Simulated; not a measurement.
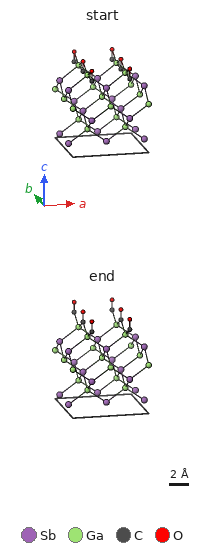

The structure of a slab of composition Ga$_{3}$Sb$_{3}$CO (cut from the F-43m phase) before (top) and after (bottom) a constrained relaxation, at one scale.

A ball-and-stick model of the 2 × 2 repeat of the cell, outlined in the plane, without the vacuum, seen slightly off an axis.

Case: CO put at a bridge Ga-Ga site. The slab is the (1 0 0) face of GaSb with CO on it. 3 atoms are held fixed.

Theory: DFT PBEsol, scalar-relativistic, plane waves, PAW. Set-up: plane-wave cutoff 420 eV; k-point mesh 7 × 7 × 1; occupations gaussian; smearing width 0.1 eV; no spin polarisation; dipole correction; atoms relaxed in a fixed cell; force threshold 0.03 eV/Å; at most 70 steps.

> What changed between the two?

Over 8 geometry steps the energy falls by 1.964 eV per cell of the calculation. The largest force component left free by the constraints goes from 5 to 0.027 eV/Å. The largest moves, 1.21 Å, are those of C and O atoms. Largest moves by element: O 1.21 Å, C 1.20 Å, Ga 0.09 Å. Sb stays in place. The cell doesn't change. Among the contacts that change: Ga–O 2.385 → 3.163 Å, C–Ga 2.165 → 2.447 Å, Ga–Sb 2.701 → 2.651 Å, C–O 1.150 → 1.162 Å. Bond angles that change, for instance: Ga–C–Ga 172.6° → 124.0°, C–Ga–C 172.6° → 124.0°, Ga–C–O 86.3° → 118.0°.

Limits of the set-up: the periodic images lie only 4.3 Å apart, so the values are limited by the cell's size.

Run time: the PBEsol relaxation behind this (8 atoms in its input) took 3.4 min on 2 threads of Arm Neoverse V2, with a peak memory of 0.92 GiB. The command was `dft run input.yaml --threads 2 --pin off --max-ram 5120MiB --backend cpu --events-out ev --progress --plain --runs-dir out`. The host was shared, and the program was a development build.
